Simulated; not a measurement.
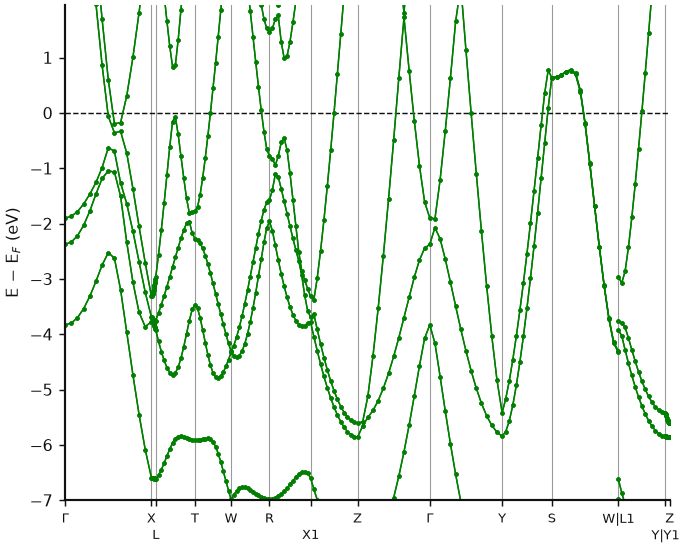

Band structure. Energies are counted from the Fermi level.

Which of these calculations gave it?
A. WP$_{2}$, space group Cmc2_1 (No. 36), 6 atoms in the primitive cell (a = 5.80 Å, b = 5.80 Å, c = 4.97 Å, α = 90.00°, β = 90.00°, γ = 148.33°); r2SCAN
B. zincblende MgTe, space group F-43m (No. 216), 2 atoms in the primitive cell (cubic a = 6.464 Å); PBEsol+SOC
C. Ge, space group Imma, 2 atoms in the primitive cell (a = 3.91 Å, b = 3.91 Å, c = 3.91 Å, α = 100.77°, β = 94.74°, γ = 136.93°); PBEsol+SOC

C. A metal: bands cross the Fermi level along this path.

Computed with an electronic-structure code: PBEsol, built-in PAW, spin-orbit coupling, no magnetisation, 11×11×11 k mesh, 420 eV cutoff, Fermi-Dirac smearing of 0.05 eV.

The PAW data sets were made with another functional. This isn't the form of Ge at room conditions, which is diamond. Bands are joined in order of energy, so crossings between the computed points show as kinks or gaps. In reduced coordinates of the cell that was run, X is (0.323, 0.323, −0.323), L is (0.295, 0.352, −0.295), T is (0, 0.5, 0), W is (0.25, 0.25, 0.25), R is (0.5, 0, 0), X1 is (0.677, −0.323, 0.323), Z is (0.5, −0.5, 0.5), Y is (−0.472, 0.472, 0.472), S is (0, 0, 0.5), L1 is (−0.295, 0.648, 0.295) and Y1 is (0.472, −0.472, 0.528).

Wall time of the runs: PBEsol band structure with spin-orbit coupling (2 runs, 2 atoms), 32 to 35 s each on 2 threads; r2SCAN band structure (6 atoms), 3.5 min on 4 threads. They ran on various Arm Neoverse and Intel Xeon processors. Each time covers all that its run computed. The hosts were shared, so the times are rough. The program was a development build.
